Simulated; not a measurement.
Consider ZnSe.

```
Zn Se
1.0
     4.30790    0.00000    0.00000
     0.00000    4.30790    0.00000
     0.00000    0.00000    5.19690
Zn Se
2 2
Direct
  0.00000 0.00000 0.00000
  0.50000 0.50000 0.00000
  0.00000 0.50000 0.26817
  0.50000 0.00000 0.73183
```

Space group P4/nmm; a cell that goes back to a database of computed crystals (as listed there, or changed since), not necessarily the ambient phase; not relaxed (largest force 0.3 eV/Å); computed pressure about −5 GPa in this cell; PAW files of the earlier set (soft_1).

Computed with an electronic-structure code, DFT PBEsol, scalar-relativistic, plane waves, PAW.

> What will maps of the valence pseudo-density and electron localisation function show?

Zn–Se (2.57 Å): ρ is about 0.38 e/Å³ halfway; the ELF is about 0.55 at the midpoint.

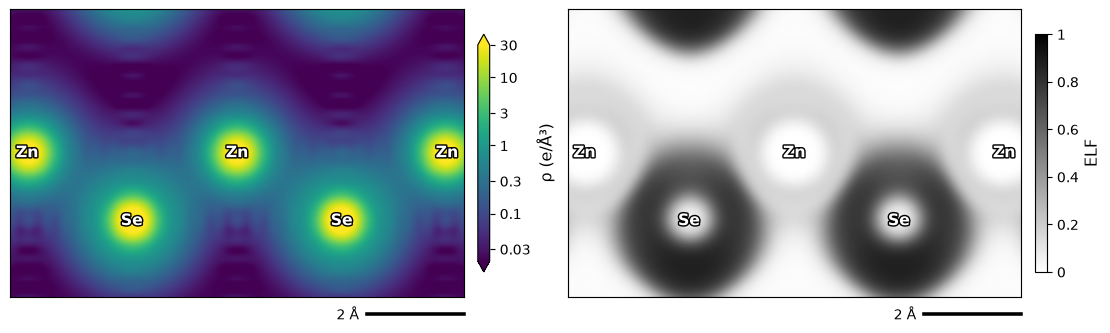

Computed valence pseudo-density and electron localisation function on the (010) plane of the conventional cell, in this order. 

The density is the valence pseudo-density of a PAW calculation; it isn't the true density close to the nuclei.

The PBEsol single point behind this (4 atoms in its input) needed 16 s (wall time) on one thread of Intel Xeon Platinum 8375C (Ice Lake), with a peak memory of 0.54 GiB. The host was shared, and the program was a development build.
